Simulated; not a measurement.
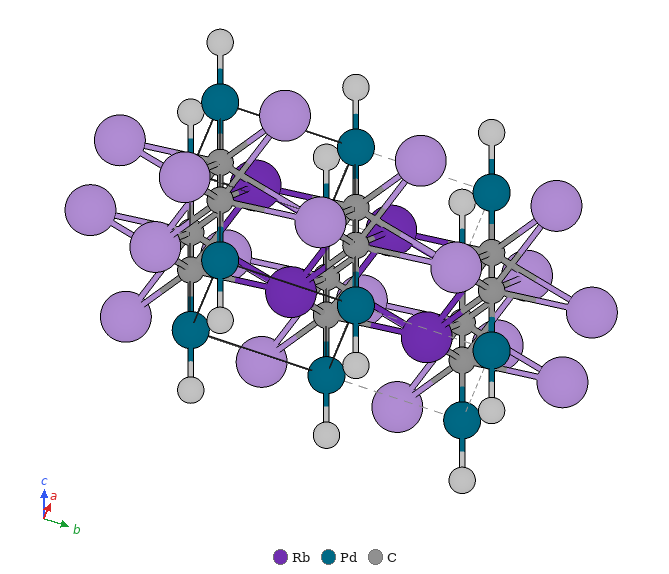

Shown here is a ball-and-stick view of the crystal, taken from a general direction. One conventional unit cell is drawn solid; the view covers 1×2×1 cells. Neighbours across the faces are drawn wherever a bond reaches them, in fainter colours.

Rb2PdC2, space group P-3m1 (No. 164), a = 5.38 Å, b = 5.38 Å, c = 5.27 Å, α = 90.00°, β = 90.00°, γ = 120.00°.

Method used: DFT r2SCAN, scalar-relativistic, plane waves, PAW. It ran with plane-wave cutoff 500 eV, Brillouin-zone sampling on a 6×6×6 mesh, Gaussian smearing of 0.02 eV, no spin polarisation.

Question: What is the electronic character?

Answer: A semiconductor at this level, with a gap of 1.73 eV on the k-mesh (the true edges may lie between mesh points, so the gap can be somewhat smaller).

The model was built from a structure as deposited in the Crystallography Open Database. Earlier steps of the study, as a rule a relaxation of our own, may have changed the cell and positions, so they can lie some per cent off the listed ones. The program was used for an electronic-structure calculation on it.

Run time: a run of the calculation behind this (5 atoms in its input, 2 SCF iterations) took 35 s (wall time) on one thread of Intel Xeon at 2.5 GHz (Skylake/Cascade Lake), with a peak memory of 0.63 GiB. The host was shared with other jobs. The program was a development build.
